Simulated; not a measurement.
# MoSe2: a changed input and its effect

System: MoSe2 (P6₃/mmc, 6 atoms in the cell).
Method of the first run: DFT, PBE, plane waves, PAW, spin-orbit coupling.

The structure derives from an entry of the Crystallography Open Database. Text and figures count atoms from 1; the logs count them from 0 in places.

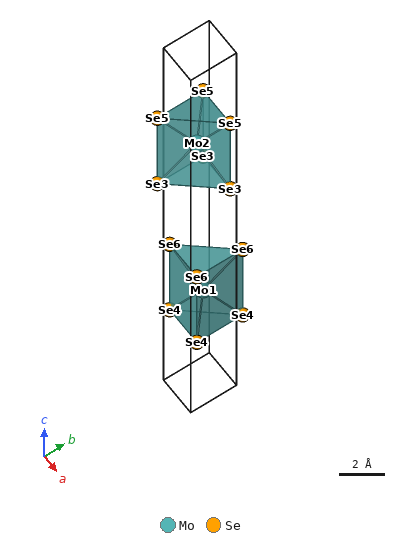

**Figure 1.** The structure (polyhedral view of the cell of the calculation, seen at an oblique angle; polyhedra are completed across the faces of the cell; atoms are numbered from 1 in the order of the input). An atom can appear more than once, as a periodic image.

## The input, the first run
```yaml
crystal:
  lattice:
    - [3.314756640371, 0.0, 0.0]
    - [-1.657378320186, 2.870663457925, 0.0]
    - [0.0, 0.0, 16.9611278432]
  atoms:
    - { symbol: Mo, position: [0.3333333333333, 0.6666666666667, 0.25], spin: 2.0, spin_axis: [0.0, 0.0, 1.0] }
    - { symbol: Mo, position: [0.6666666666667, 0.3333333333333, 0.75], spin: 2.0, spin_axis: [0.0, 0.0, 1.0] }
    - { symbol: Se, position: [0.3333333333333, 0.6666666666667, 0.6515408902] }
    - { symbol: Se, position: [0.6666666666667, 0.3333333333333, 0.1515408902] }
    - { symbol: Se, position: [0.3333333333333, 0.6666666666667, 0.8484591098] }
    - { symbol: Se, position: [0.6666666666667, 0.3333333333333, 0.3484591098] }
basis:
  ecutwfc: 420
  ecutrho_ratio: 4
kpoints:
  mp_grid: { grid: [8, 8, 2] }
hamiltonian:
  xc: pbe
scf:
  occupations: { method: gaussian, width: 0.05 }
  convergence: { dr2_threshold: 1.0e-06 }
output:
  forces: true
  stress: true
magnetization:
  noncollinear: true
  spin_orbit: true
```

Command:
```bash
dft run input.yaml --threads 4 --pin off --max-ram 7168MiB --backend cpu --events-out ev --progress --plain --runs-dir out
```

Hardware: 4 threads of Arm Neoverse V1, 24 GiB of memory available, shared host.

## Output, shortened to warnings, some set-up lines, iterations and results (the first run)
```
Warning: scf.convergence.dr2_threshold = 1e-6 eV is looser than this run's default, which is 1e-7 eV or tighter. The error in the forces grows as the threshold's square root, so leave the key out unless less accurate forces are enough
Warning: output.stress: scf.convergence.dr2_threshold = 1e-6 eV is looser than the 6e-10 eV advised for a printed stress (1e-10 eV for each atom of the cell: 6). What an SCF threshold leaves in a stress goes as its square root, and in the free energy as the threshold itself, and one threshold admits the most on a small cell: of the crystals measured, under no hybrid functional and no lock of the …
WARN: the starting moments were not kept: the SCF closed with an absolute magnetisation of 2.1e-5 μB, where they sum to 4 μB in size (2 sites). That is at most 0.1 of that sum. Measured as dr2_m measures the in/out step, that magnetisation stands 1.8e-11 eV from none, at or under the dr2_threshold of 1.0e-6 eV: it is no larger than a step whose dr2_m would equal this threshold. The system may …
Basis set: ecut = 420 eV, 3189 PW (Γ), exchange–correlation on 48×48×240 points (8 copies of the dense FFT grid, shifted against one another)
Symmetry: 12 space group operations + 12 with time reversal
k-points: 20 of 128 (time reversal used)
Initial density: superposition of atomic densities (chi_scale 0.1, normalization cell)
[...]
SCF iter   1: F=—  HF=-31796.437784 eV  |F-HF|=—  |Δ(HF+E_count)|=         —  Δρ=8.78e-2  dr2=9.23e0  dr2_m=2.85e0  ethr=3.10e-3  |M|=2.83e-3 ∫|m|=1.09e0 μB  |m|>n=0.0e0 …
SCF iter   2: F=—  HF=-31795.331541 eV  |F-HF|=—  |Δ(HF+E_count)|=    1.11e0  Δρ=6.20e-2  dr2=1.57e0  dr2_m=1.42e0  ethr=3.10e-3  |M|=2.91e-3 ∫|m|=1.01e0 μB  |m|>n=0.0e0 …
SCF iter   3: F=—  HF=-31795.319312 eV  |F-HF|=—  |Δ(HF+E_count)|=   1.22e-2  Δρ=4.53e-2  dr2=7.59e-1  dr2_m=7.58e-1  ethr=1.71e-3  |M|=2.03e-3 ∫|m|=8.46e-1 μB  |m|>n=0.0e0 …
SCF iter   4: F=—  HF=-31795.280871 eV  |F-HF|=—  |Δ(HF+E_count)|=   3.84e-2  Δρ=3.32e-2  dr2=4.17e-2  dr2_m=4.09e-1  ethr=8.25e-4  |M|=1.72e-3 ∫|m|=6.94e-1 μB  |m|>n=0.0e0 …
SCF iter   5: F=—  HF=-31795.352040 eV  |F-HF|=—  |Δ(HF+E_count)|=   7.12e-2  Δρ=2.47e-2  dr2=1.89e-2  dr2_m=2.26e-1  ethr=4.53e-5  |M|=1.23e-3 ∫|m|=5.64e-1 μB  |m|>n=0.0e0 …
[... 6 lines ...]
SCF iter  12: F=—  HF=-31795.455875 eV  |F-HF|=—  |Δ(HF+E_count)|=   3.62e-5  Δρ=1.68e-5  dr2=1.81e-6  dr2_m=3.64e-8  ethr=1.26e-8  |M|=6.43e-7 ∫|m|=4.76e-4 μB  |m|>n=0.0e0 …
SCF iter  13: F=—  HF=-31795.455874 eV  |F-HF|=—  |Δ(HF+E_count)|=   4.64e-7  Δρ=1.12e-5  dr2=8.28e-7  dr2_m=1.54e-8  ethr=1.09e-9  |M|=5.61e-8 ∫|m|=1.99e-4 μB  |m|>n=0.0e0 …
SCF iter  14: F=—  HF=-31795.455875 eV  |F-HF|=—  |Δ(HF+E_count)|=   4.03e-7  Δρ=3.69e-6  dr2=6.17e-8  dr2_m=5.05e-9  ethr=9.00e-10  |M|=1.59e-7 ∫|m|=2.01e-4 μB  |m|>n=0.0e0 …
SCF iter  15: F=-31795.455875 eV  HF=-31795.455875 eV  |F-HF|=2.91e-10  |Δ(HF+E_count)|=   3.62e-8  Δρ=4.20e-7  dr2=6.17e-10  dr2_m=6.55e-11  ethr=6.70e-11  |M|=1.20e-8 …
SCF 1 converged in 15 iterations: F = -31795.455875 eV  dr2 = 6.17e-10
SCF converged after 15 iterations
Magnetization: |M| = 0.0000 μB,  M = (-0.0000, +0.0000, -0.0000) μB
Absolute magnetization: 0.0000 μB (∫|m|, with the PAW one-centre terms)
  site 0: m = (+0.0000, +0.0000, -0.0000) μB, |m| = 0.0000 μB  (R = 1.05 Å)
  site 1: m = (-0.0000, -0.0000, -0.0000) μB, |m| = 0.0000 μB  (R = 1.05 Å)
  site 2: m = (+0.0000, +0.0000, +0.0000) μB, |m| = 0.0000 μB  (R = 1.05 Å)
  site 3: m = (-0.0000, +0.0000, +0.0000) μB, |m| = 0.0000 μB  (R = 1.05 Å)
  site 4: m = (+0.0000, -0.0000, +0.0000) μB, |m| = 0.0000 μB  (R = 1.05 Å)
  site 5: m = (-0.0000, -0.0000, +0.0000) μB, |m| = 0.0000 μB  (R = 1.05 Å)
Free energy (F): -31795.455875 eV
Harris-Foulkes:  -31795.455875 eV  (|F-HF|=2.91e-10)
Internal energy: -31795.455875 eV  (E = F + TS)
E sigma→0 (E₀):  -31795.455875 eV
Fermi energy:    8.507699 eV
--- Per-component energies (eV) ---
  E_band       = -2023.687360
  E_kinetic    = 1356.704535
  E_local      = -19267.784787  (includes V_loc(G=0)·N_el)
  E_nonlocal   = -2095.674049
  E_hartree    = 9124.297345
  E_xc         = -784.548467
  E_vxc        = -851.749944  (∫ρ·V_xc dr)
  E_paw        = -14051.902839  (= ΣΔE_a)
  E_vpaw       = 586.225911  (= ΣTr[D̂ρ^β])
  E_aug_tail   = -0.002261  (compensation charges beyond the density's cutoff)
  E_ewald      = -6076.545352
  E_smearing   = -0.000000  (= −TS)
  E_closure    = -0.000000  (closes the sum)
  Σ components = -31795.455875   (vs F -31795.455875, Δ=0.00e0)
--- Forces (eV/Å), atoms counted from 1 ---
  atom   1  Mo    -0.00000000     0.00000000     0.00000000
  atom   2  Mo     0.00000000    -0.00000000     0.00000000
  atom   3  Se     0.00000000     0.00000000    -0.01944329
  atom   4  Se    -0.00000000    -0.00000000    -0.01944329
  atom   5  Se     0.00000000     0.00000000     0.01944329
  atom   6  Se    -0.00000000    -0.00000000     0.01944329
  max |Σ_I F_I| component: 4.63e-18 eV/Å
--- Stress (GPa, compression-positive) ---
        0.301463      -0.000000       0.000000
       -0.000000       0.301463       0.000000
        0.000000       0.000000       0.075203
  P = ⅓ Tr σ = 0.2260 GPa (2.260 kbar)
```

For the second run the input was changed thus:
```diff
-  ecutwfc: 420
+  ecutwfc: "18.4 Ry"
+  xc_grid: 4
+  hubbard: { sites: [{ species: Mo, l: d, u_eff: 3.0 }], double_counting: fll }
-  convergence: { dr2_threshold: 1.0e-06 }
```

Predict how the results change.

The total energies belong to different models, so their difference says nothing on which is more stable or more accurate. The pressure goes from 0.23 to 0.07 GPa. The largest force goes from 0.019 to 0.042 eV/Å. The SCF takes 18 iterations against 15. The plane waves at Γ go from 3189 to 1477.

## Output, shortened to warnings, some set-up lines, iterations and results (the second run)
```
Warning: basis.ecutwfc = 250.34475346308957 eV is below the records' recommended 420 eV, and the density's cutoff is lower with it unless basis.ecutrho_ratio is high enough to keep the records' density cutoff: compare with a run at a higher cutoff
Warning: basis.ecutrho_ratio = 4 (ecutrho = 1001.3790138523583 eV) is below the records' recommended 1680 eV
Warning: output.stress: scf.convergence.dr2_threshold = 1e-7 eV (the SCF's general default) is looser than the 6e-10 eV advised for a printed stress (1e-10 eV for each atom of the cell: 6). What an SCF threshold leaves in a stress goes as its square root, and in the free energy as the threshold itself, and one threshold admits the most on a small cell: of the crystals measured, under no hybrid …
WARN: the starting moments were not kept: the SCF closed with an absolute magnetisation of 3.3e-6 μB, where they sum to 4 μB in size (2 sites). That is at most 0.1 of that sum. Measured as dr2_m measures the in/out step, that magnetisation stands 7.6e-13 eV from none, at or under the dr2_threshold of 1.0e-7 eV: it is no larger than a step whose dr2_m would equal this threshold. The system may …
Basis set: ecut = 250.34475346308957 eV, 1477 PW (Γ), exchange–correlation on 72×72×360 points (64 copies of the dense FFT grid, shifted against one another)
Symmetry: 12 space group operations + 12 with time reversal
k-points: 20 of 128 (time reversal used)
Initial density: superposition of atomic densities (chi_scale 0.1, normalization cell)
[...]
SCF iter   1: F=—  HF=-31785.970323 eV  |F-HF|=—  |Δ(HF+E_count)|=         —  Δρ=7.79e-2  dr2=9.40e0  dr2_m=2.25e0  ethr=3.10e-3  |M|=1.34e-1 ∫|m|=2.20e0 μB  |m|>n=0.0e0 …
SCF iter   2: F=—  HF=-31784.901831 eV  |F-HF|=—  |Δ(HF+E_count)|=    1.07e0  Δρ=5.61e-2  dr2=1.67e0  dr2_m=1.17e0  ethr=3.10e-3  |M|=1.32e-2 ∫|m|=2.08e0 μB  |m|>n=0.0e0 …
SCF iter   3: F=—  HF=-31784.908855 eV  |F-HF|=—  |Δ(HF+E_count)|=   7.02e-3  Δρ=4.11e-2  dr2=7.17e-1  dr2_m=6.26e-1  ethr=1.82e-3  |M|=5.56e-3 ∫|m|=1.88e0 μB  |m|>n=0.0e0 …
SCF iter   4: F=—  HF=-31784.984732 eV  |F-HF|=—  |Δ(HF+E_count)|=   7.59e-2  Δρ=3.13e-2  dr2=9.73e-2  dr2_m=3.62e-1  ethr=7.79e-4  |M|=4.51e-3 ∫|m|=1.63e0 μB  |m|>n=1.0e-3 …
SCF iter   5: F=—  HF=-31785.109740 eV  |F-HF|=—  |Δ(HF+E_count)|=   1.25e-1  Δρ=2.38e-2  dr2=4.47e-2  dr2_m=2.09e-1  ethr=1.06e-4  |M|=3.73e-3 ∫|m|=1.44e0 μB  |m|>n=2.2e-4 …
[... 9 lines ...]
SCF iter  15: F=—  HF=-31785.374579 eV  |F-HF|=—  |Δ(HF+E_count)|=   5.92e-6  Δρ=1.89e-5  dr2=4.30e-7  dr2_m=1.32e-7  ethr=4.88e-10  |M|=6.62e-7 ∫|m|=1.50e-3 μB  |m|>n=0.0e0 …
SCF iter  16: F=—  HF=-31785.374580 eV  |F-HF|=—  |Δ(HF+E_count)|=   6.04e-7  Δρ=3.61e-6  dr2=1.05e-8  dr2_m=4.82e-9  ethr=1.09e-10  |M|=6.44e-7 ∫|m|=3.45e-4 μB  |m|>n=0.0e0 …
SCF iter  17: F=-31785.374580 eV  HF=-31785.374580 eV  |F-HF|=7.28e-12  |Δ(HF+E_count)|=   2.34e-8  Δρ=4.58e-7  dr2=5.69e-10  dr2_m=5.28e-11  ethr=1.14e-11  |M|=4.70e-8 …
SCF iter  18: F=-31785.374580 eV  HF=-31785.374580 eV  |F-HF|=3.27e-11  |Δ(HF+E_count)|=  4.87e-10  Δρ=8.32e-8  dr2=1.38e-11  dr2_m=2.32e-12  ethr=1.00e-12  |M|=1.04e-8 …
SCF 1 converged in 18 iterations: F = -31785.374580 eV  dr2 = 1.38e-11
SCF converged after 18 iterations
an eigenvalue changed by more than its tolerance at an iteration that met the thresholds in force, so the SCF went on 1 time: the last check found none over its tolerance
Magnetization: |M| = 0.0000 μB,  M = (-0.0000, -0.0000, +0.0000) μB
Absolute magnetization: 0.0000 μB (∫|m|, with the PAW one-centre terms)
  site 0: m = (+0.0000, +0.0000, +0.0000) μB, |m| = 0.0000 μB  (R = 1.05 Å)
  site 1: m = (-0.0000, -0.0000, +0.0000) μB, |m| = 0.0000 μB  (R = 1.05 Å)
  site 2: m = (-0.0000, +0.0000, -0.0000) μB, |m| = 0.0000 μB  (R = 1.05 Å)
  site 3: m = (-0.0000, +0.0000, -0.0000) μB, |m| = 0.0000 μB  (R = 1.05 Å)
  site 4: m = (+0.0000, -0.0000, -0.0000) μB, |m| = 0.0000 μB  (R = 1.05 Å)
  site 5: m = (+0.0000, -0.0000, -0.0000) μB, |m| = 0.0000 μB  (R = 1.05 Å)
Free energy (F): -31785.374580 eV
Harris-Foulkes:  -31785.374580 eV  (|F-HF|=3.27e-11)
Internal energy: -31785.374580 eV  (E = F + TS)
E sigma→0 (E₀):  -31785.374580 eV
Fermi energy:    8.372069 eV
--- Per-component energies (eV) ---
  E_band       = -2061.344673
  E_kinetic    = 1359.702503
  E_local      = -19273.918995  (includes V_loc(G=0)·N_el)
  E_nonlocal   = -2059.620573
  E_hartree    = 9131.663007
  E_xc         = -785.414149
  E_vxc        = -852.736715  (∫ρ·V_xc dr)
  E_hubbard    = 7.414318  (on-site DFT+U / exact-exchange correction)
  E_vhub       = -0.983782  (the Hubbard potential's part of the band-sum identity)
  E_paw        = -14088.599427  (= ΣΔE_a)
  E_vpaw       = 502.942966  (= ΣTr[D̂ρ^β])
  E_aug_tail   = -0.055910  (compensation charges beyond the density's cutoff)
  E_ewald      = -6076.545352
  E_smearing   = -0.000000  (= −TS)
  E_closure    = 0.000000  (closes the sum)
  Σ components = -31785.374580   (vs F -31785.374580, Δ=0.00e0)
--- Hubbard shell moments (per corrected site; Tr N, ν in electrons; μ in μ_B) ---
  shell 0: Tr N=5.2708  μ_S=(-0.0000, +0.0000, +0.0000)  μ_L=(+0.0000, -0.0000, -0.0000)  μ=(-0.0000, +0.0000, +0.0000)  ν=0.0423 along (-0.000, +0.000, +1.000)
  shell 1: Tr N=5.2708  μ_S=(-0.0000, +0.0000, +0.0000)  μ_L=(+0.0000, -0.0000, -0.0000)  μ=(-0.0000, +0.0000, +0.0000)  ν=0.0423 along (-0.000, -0.000, +1.000)
--- Forces (eV/Å), atoms counted from 1 ---
  atom   1  Mo    -0.00000000     0.00000000     0.00000000
  atom   2  Mo     0.00000000    -0.00000000     0.00000000
  atom   3  Se     0.00000000     0.00000000     0.04182154
  atom   4  Se    -0.00000000    -0.00000000     0.04182154
  atom   5  Se     0.00000000     0.00000000    -0.04182154
  atom   6  Se    -0.00000000    -0.00000000    -0.04182154
  max |Σ_I F_I| component: 6.94e-18 eV/Å
--- Stress (GPa, compression-positive) ---
        0.245032      -0.000000       0.000000
[...]
```

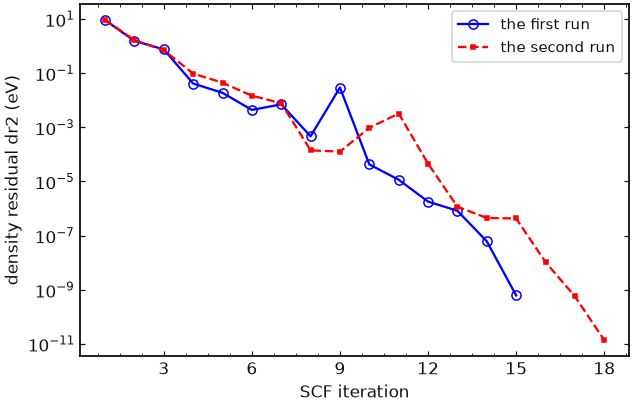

**Figure 2.** Convergence of the two runs: density residual dr2 against the SCF iteration. The first run takes 15 iterations in all, and the second run takes 18.

## The two runs side by side

```csv
quantity,the first run,the second run
outcome,converged,converged
free energy per atom (eV),−5299.2426,−5297.5624
net moment of the cell (μB),0.00,0.00
absolute moment of the cell (μB),0.00,0.00
pressure (GPa),0.23,0.07
largest force (eV/Å),0.019,0.042
SCF iterations,15,18
irreducible k-points,20,20
plane waves at Γ,3189,1477
wall time (shared host),54 s,54 s
```

For the first run: Warnings: the SCF threshold is loose for the printed forces; starting moments were lost or changed; the SCF threshold is looser than advised for the printed stress. For the second run: These settings are looser than, or depart from, a standard set-up, so the numbers are not reference values for this system. Warnings: the cutoff is below the recommended one; starting moments were lost or changed; the SCF threshold is looser than advised for the printed stress.
